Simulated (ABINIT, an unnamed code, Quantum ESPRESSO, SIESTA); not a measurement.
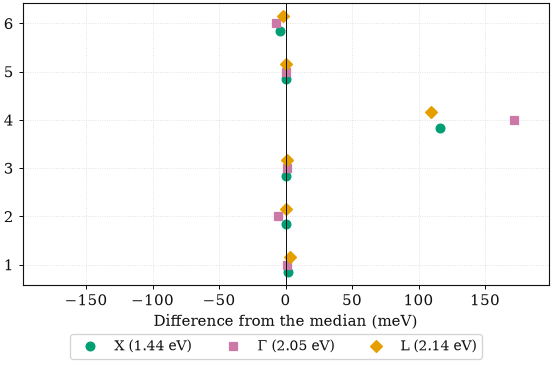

Lowest conduction level at each named k point, counted from the valence-band top at Γ, for zincblende AlAs, space group F-43m, 2 atoms in the primitive cell; cubic a = 5.661 Å. Six runs by four programs used PBE (no spin polarisation, no spin-orbit coupling) on the same cell and 6×6×6 k mesh. The plot shows each result less the median of the plane-wave and all-electron runs, which the legend gives.

The programs are ABINIT, the unnamed code, the unnamed code (PAW made for the crystal), unnamed-code LAPW, Quantum ESPRESSO and SIESTA. Which number lies farthest out, and which program is it likely to be?

Answer. Number 4, off by +172 meV at Γ; it is SIESTA (local basis). The numbers: 1 the unnamed code; 2 Quantum ESPRESSO; 3 the unnamed code (PAW made for the crystal); 4 SIESTA; 5 unnamed-code LAPW; 6 ABINIT.

The plane-wave and all-electron programs (unnamed code, the unnamed code (PAW made for the crystal), Quantum ESPRESSO, unnamed-code LAPW and ABINIT) agree within 9 meV at these points. SIESTA departs by up to +172 meV (at Γ).

| program | kind | valence electrons | X (eV) | Γ (eV) | L (eV) |
| --- | --- | --- | --- | --- | --- |
| unnamed code | plane waves | 18 | 1.442 | 2.053 | 2.147 |
| Quantum ESPRESSO | plane waves | 18 | 1.440 | 2.046 | 2.144 |
| unnamed code (PAW made for the crystal) | all-electron | – | 1.440 | 2.053 | 2.145 |
| SIESTA | local basis | 18 | 1.556 | 2.224 | 2.253 |
| unnamed-code LAPW | all-electron | – | 1.440 | 2.052 | 2.144 |
| ABINIT | plane waves | 18 | 1.436 | 2.045 | 2.142 |

Settings. Unnamed-code PAW, 420 eV cutoff, fixed occupations (unnamed code). PseudoDojo 0.4.1 SR PBE standard, 1143 eV cutoff, fixed occupations (Quantum ESPRESSO 7.5). PAW data sets made for the crystal, Fermi-Dirac smearing of 0.05 eV (unnamed code). PseudoDojo 0.4 standard (PBE files), Fermi-Dirac smearing of 0.05 eV (SIESTA 5.4.2). all-electron LAPW, Fermi-Dirac smearing of 0.03 eV (unnamed code). PseudoDojo NC SR PBE v0.4.1 standard, 1034 eV cutoff, Fermi-Dirac smearing of 0.05 eV (ABINIT).

Spin-orbit coupling is left out, which matters for As. LDA, GGA and most meta-GGA functionals understate gaps. SIESTA: the basis of atomic orbitals isn't converged, which shifts gaps and empty levels.

Wall time of the runs with 2 atoms in the input: PBE single point in the unnamed code (2 runs), 11 to 16 s each on one thread; PBE elastic-constant run in the unnamed code, 54 s on 2 threads. They ran on various Arm Neoverse and Intel Xeon processors. The hosts were shared, so the times are rough. The unnamed code was a development build.
